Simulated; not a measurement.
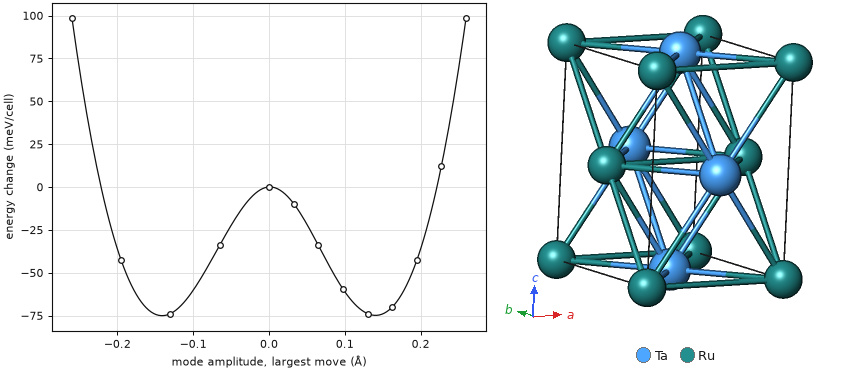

The figure shows the energy change against mode amplitude for TaRu, space group P4/mmm (No. 123). The cell is drawn beside the plot.

Structure:
```yaml
crystal:
  lattice:
    - [-3.02346, 0.00000, 0.00000]
    - [0.00000, 3.02346, 3.38723]
    - [0.00000, 3.02346, -3.38723]
  atoms:
    - { symbol: Ta, position: [0.50000, 0.50000, 0.00000] }
    - { symbol: Ta, position: [0.50000, 0.00000, 0.50000] }
    - { symbol: Ru, position: [0.00000, 0.00000, 0.00000] }
    - { symbol: Ru, position: [0.00000, 0.50000, 0.50000] }
```

Displacement pattern for amplitude 1 (x, y, z for each atom, in the order of the cell):
| atom | x | y | z |
| --- | --- | --- | --- |
| Ta1 | 0.00 | −0.50 | 0.00 |
| Ta2 | 0.00 | 0.50 | 0.00 |
| Ru3 | 0.00 | 0.00 | −1.00 |
| Ru4 | 0.00 | 0.00 | 1.00 |

Calculation: a normal mode of the cell frozen into a crystal at growing amplitude, by plane-wave density functional theory with PAW datasets, free energies less that of the undisturbed cell, pressure positive in compression; scalar-relativistic. Level: PBEsol, no spin polarisation.

wave cutoff 420 eV; k mesh 20×14×14; occupations Gaussian; smearing width 0.15 eV; k shift (0, 0, 0) (mesh steps); start relaxed.

The points at mode amplitude −0.195, −0.065, 0.13 and 0.26 follow from computed ones by symmetry.

From this curve and the settings, what does the calculation give for the force along the mode and pressure at the same points?

The force along the mode goes from 3.16 eV/Å at mode amplitude −0.2600 Å to −3.16 eV/Å at 0.2600 Å, not monotonically, and changes sign near −0.139 Å, 0.000 Å and 0.140 Å. The pressure goes from 1.741 GPa at mode amplitude −0.2600 Å to 1.741 GPa at 0.2600 Å, not monotonically, with a low of 0.119 GPa at −0.0650 Å.

```csv
"mode amplitude, largest move (Å)",force along the mode (eV/Å),pressure (GPa)
-0.2600,3.16,1.741
-0.1950,1.25,0.768
-0.1300,-0.19,0.267
-0.0650,-0.85,0.119
0.0000,0.00,0.134
0.0325,0.57,0.126
0.0650,0.85,0.119
0.0975,0.66,0.157
0.1300,0.19,0.267
0.1625,-0.45,0.466
0.1950,-1.25,0.768
0.2275,-2.16,1.191
0.2600,-3.16,1.741
```

Time and hardware: 9 of the runs behind this (PBEsol single point; inputs of 4 atoms) needed 14 to 17 s of wall time each (median 14 s), on 2 threads of Intel Xeon 6975P-C (Granite Rapids). Launch command: `dft run input.yaml --threads 2 --pin off --max-ram 5120MiB --backend cpu --events-out ev --progress --plain --runs-dir out`. The hosts were shared, so the times are rough. The program was a development build.
